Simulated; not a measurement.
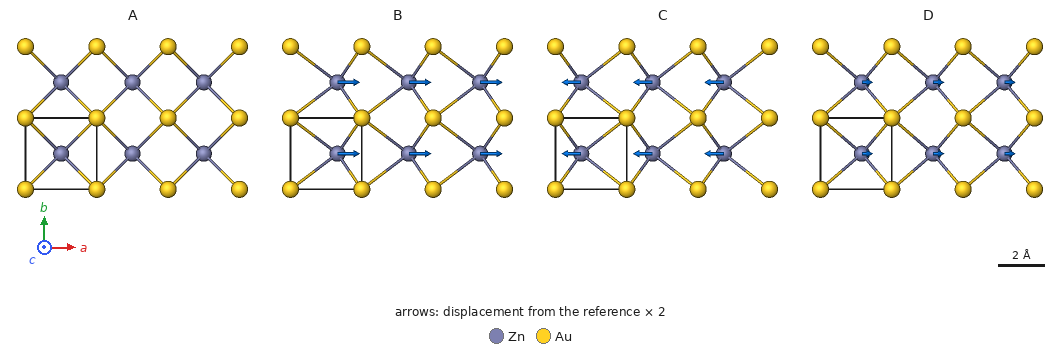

Energy scan for crystalline ZnAu (Pm-3m), in which the whole Zn sublattice is shifted rigidly, towards the nearest copy of atom 1 (Zn) at 3.147 Å, all else fixed. A ball-and-stick model of the cell of the calculation, repeated 3 × 2 × 3 with one cell outlined, seen along the c axis. Blue arrows: displacements from the reference.

Level of theory: DFT PBE, scalar-relativistic, plane waves, PAW. (plane-wave cutoff 420 eV; k-point mesh 16 × 16 × 16; occupations gaussian; smearing width 0.15 eV; no spin polarisation). Energies (free energies at the smearing named) are counted from the cell as listed in its source, which wasn't relaxed.

Question: Order these geometries by energy, lowest first.

Answer: Lowest first: A (the displacement 0.00 Å, 0 meV/cell), D (the displacement −0.25 Å, 118 meV/cell), C (the displacement 0.4375 Å, 360 meV/cell), B (the displacement −0.50 Å, 468 meV/cell). Over the whole scan: the lowest computed point lies at the displacement 0.00 Å (0 meV/cell). The end points stand at 468 meV/cell (−0.50 Å) and 468 meV/cell (0.50 Å). The curvature at zero is about 3.8 eV/Å² per cell. The well is symmetric. At the highest point the shortest interatomic distance is 2.47 Å, against 2.73 Å in the reference. The distortion takes the space group from Pm-3m to P4mm.

Time and hardware: 9 of the runs behind this (PBE single point; inputs of 2 atoms) took 4.5 to 34 s of wall time each (median 24 s), on one thread of Arm Neoverse V1 or Arm Neoverse V2. Launch command: `dft run input.yaml --threads 1 --pin off --max-ram 2560MiB --backend cpu --events-out ev --progress --plain --runs-dir out`. The hosts were shared, so the times are rough. The program was a development build.
